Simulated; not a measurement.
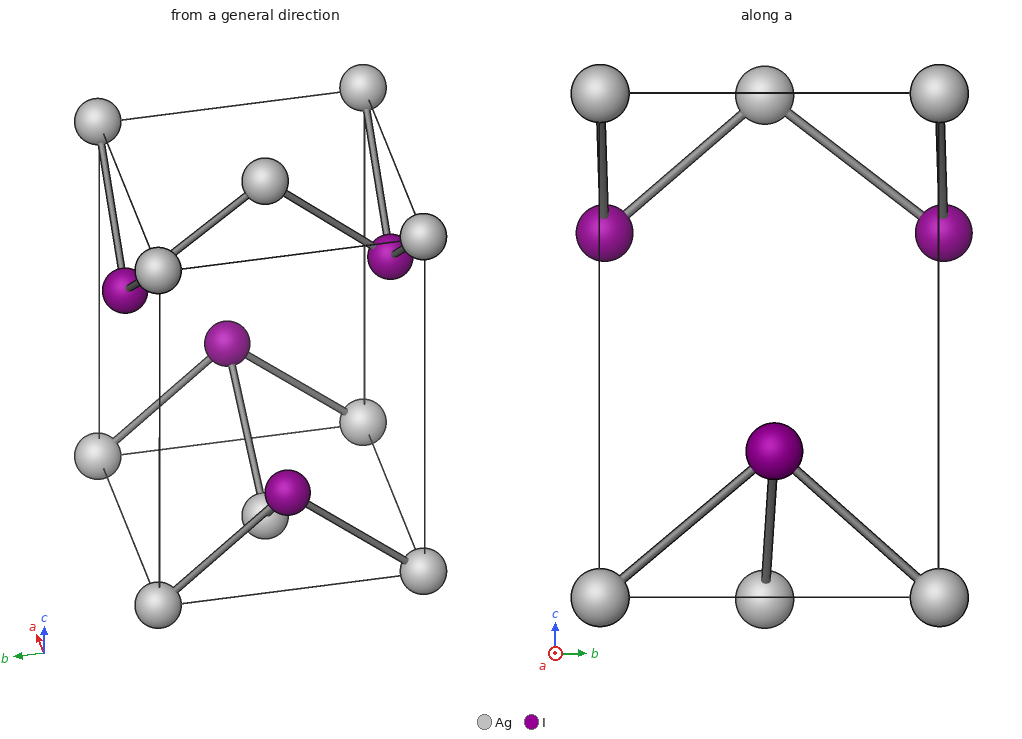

The image is a ball-and-stick drawing of a crystal, viewed from a general direction and along the a axis. The parallelepiped is the unit cell.

The box has a = 4.471 Å, b = 4.471 Å, c = 6.645 Å, α = 90.00°, β = 90.00°, γ = 90.00°.

### What ratio of elements does the structure have?

AgI. The cell holds 2 Ag, 2 I, counting shared atoms by their share.

### In how many dimensions do the bonds extend?

The bonds build AgI layers parallel to (001).

The structure was taken from a structure listed in the Materials Project. Earlier steps of the study may have refined or changed the cell and positions. It was set up as input for a calculation with the program.

Run time: the PBE single point behind this (4 atoms in its input) lasted 0.03 s of wall time on one thread (processor not recorded). The program was a development build.
